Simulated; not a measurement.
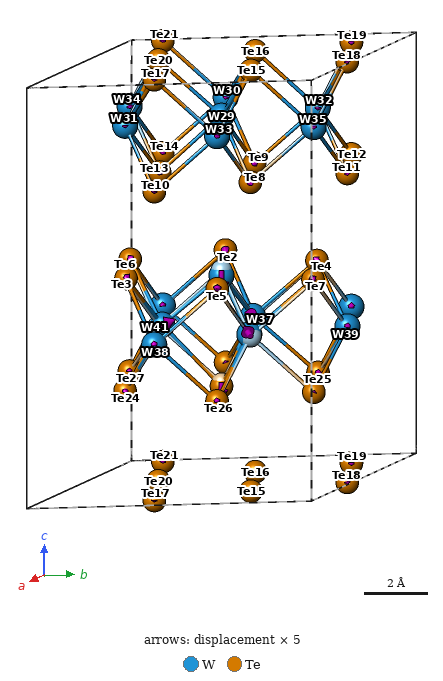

A relaxation of a defect cell of composition Te₉W₅. The starting structure is drawn faded, the final one solid; purple arrows show the displacements, 5 times their true length.

A ball-and-stick model of the cell of the calculation (origin shifted), seen slightly off an axis.

Case: W on a Te site (f), charge +0, atoms relaxed at the host's cell.

These are results of an electronic-structure code, DFT PBE+D3(BJ), scalar-relativistic, plane waves, PAW, not measurements. Set-up: plane-wave cutoff 420 eV; k-point mesh 2 × 2 × 2; occupations gaussian; smearing width 0.01 eV; no spin polarisation; atoms relaxed in a fixed cell; force threshold 0.025 eV/Å; at most 45 steps.

Question: What happened in the run?

Answer: After 4 accepted moves (5 points after the start) the energy has fallen by 0.738 eV per cell of the calculation. The largest force component goes from 2.9 to 0.017 eV/Å. The line search rejected the trial step at point 2 of the run, counted from 0. The largest move is that of a W atom, 0.16 Å along −c. By element the largest moves are W 0.16 Å, Te 0.12 Å. The cell doesn't change. Near-neighbour distances that change, for instance: W–W 2.723 → 2.499 Å, Te–W 2.723 → 2.790 Å, Te–W 2.723 → 2.760 Å, Te–W 2.723 → 2.740 Å. Bond angles that change, for instance: W–Te–W 80.0° → 73.4°, Te–W–Te 136.4° → 132.6°, W–W–Te 80.0° → 83.0°. Cost: 3.3 min on 4 threads of Oxide Virtual Turin-like Processor (Zen 5), on a shared host, peak memory 6.3 GiB.
